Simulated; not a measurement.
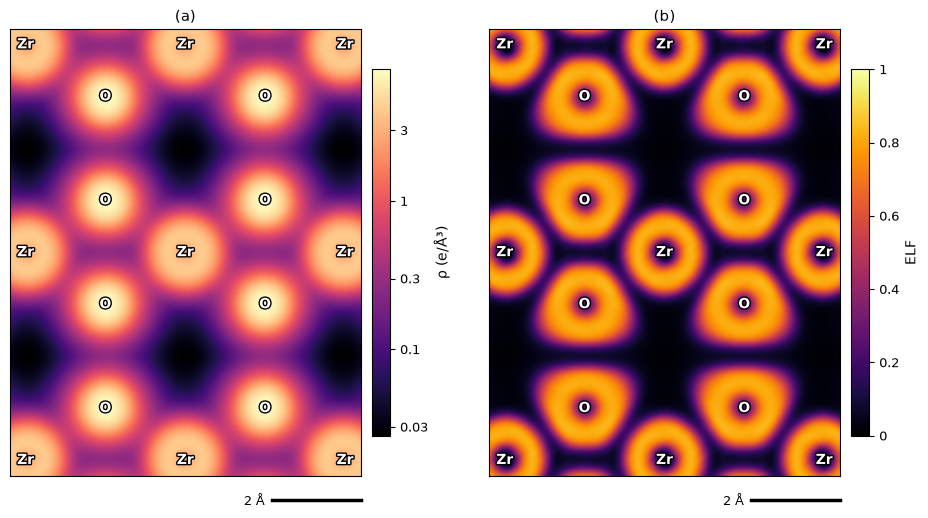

ZrO₂. (a) valence charge density (pseudo); (b) ELF on the (100) plane of the conventional cell.

Space group I4/mmm; changed on purpose from its base cell (strain +0.000 along x and y, -0.080 along z, atoms carried along); computed pressure about 30 GPa in this cell.

Level of theory: DFT r2SCAN, scalar-relativistic, plane waves, PAW.

In a PAW calculation such maps are meaningful between the atoms, not at the nuclei.

> What do the fields say about this system?

The plane passes through Zr and O nuclei.
Zr–O (2.14 Å): ρ is about 0.61 e/Å³ halfway; the ELF peaks at about 0.85 in the valence shell of O, 0.6 Å from its nucleus, and drops to about 0.20 between the two atoms; no shared electron pair shows on this line.
Between the atoms the lowest density in this plane is 0.03 e/Å³.
The features right at Zr lie inside the PAW spheres, where the map follows smoothed inner orbitals and isn't to be read closely.

> Metal or insulator at this level of theory?

It is gapped, with a Kohn–Sham gap of 2.9 eV on the k-point mesh, an upper bound to the gap of this method.

The r2SCAN single point behind this (3 atoms in its input) took 2.5 s of wall time on one thread of Intel Xeon 6975P-C (Granite Rapids), with a peak memory of 0.44 GiB. Command: `dft run input.yaml --threads 1 --pin off --max-ram 2560MiB --backend cpu --events-out ev --progress --plain --runs-dir out`. The host was shared, and the program was a development build.
